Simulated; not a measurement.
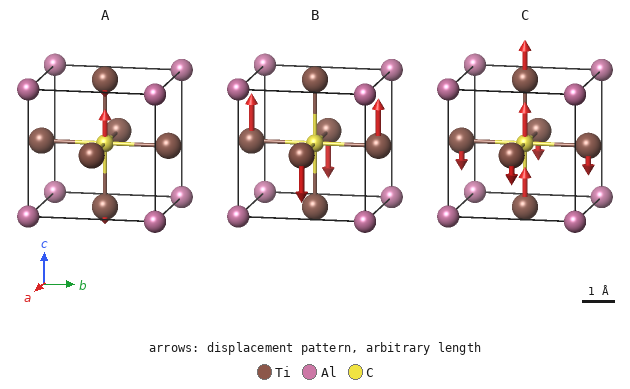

Three optical modes of crystalline Ti3AlC at 0.98 times its rest volume at the zone centre, in no order (one member of each degenerate set). The red arrows give the relative displacements of the atoms. The picture is a ball-and-stick view of the cell of the calculation, seen slightly off an axis. Only the shorter bonds are drawn.

All numbers below come from DFT PBEsol, scalar-relativistic, plane waves, PAW. Settings: plane-wave cutoff 420 eV; k-point mesh 8 × 8 × 8; occupations fermi dirac; smearing width 0.15 eV; no spin polarisation.

The frequencies depend somewhat on the k-mesh and the smearing.

Rank the modes by frequency, softest first.

C (235 cm⁻¹), B (269 cm⁻¹), A (725 cm⁻¹). C, T₁u: The Al atoms hardly move; all motion is along c; the kinetic energy is shared as Ti 84 %, C 16 %. B, T₂u: The Al and C atoms stay at rest; all motion is along c; atoms of one kind move against one another, with no net shift of their sublattice. A, T₁u: The Al atoms hardly move; all motion is along c; it stretches short C–Ti bonds (2.06 Å); the kinetic energy is shared as C 78 %, Ti 22 %. The crystal is metallic in this run.

The PBEsol phonon run behind this took 31 s of wall time on 2 threads of Intel Xeon 6975P-C (Granite Rapids), with a peak memory of 1.2 GiB. The command was `dft run input.yaml --threads 2 --pin off --max-ram 7168MiB --backend cpu --events-out ev --progress --plain --runs-dir out`. The host was shared, and the program was a development build.
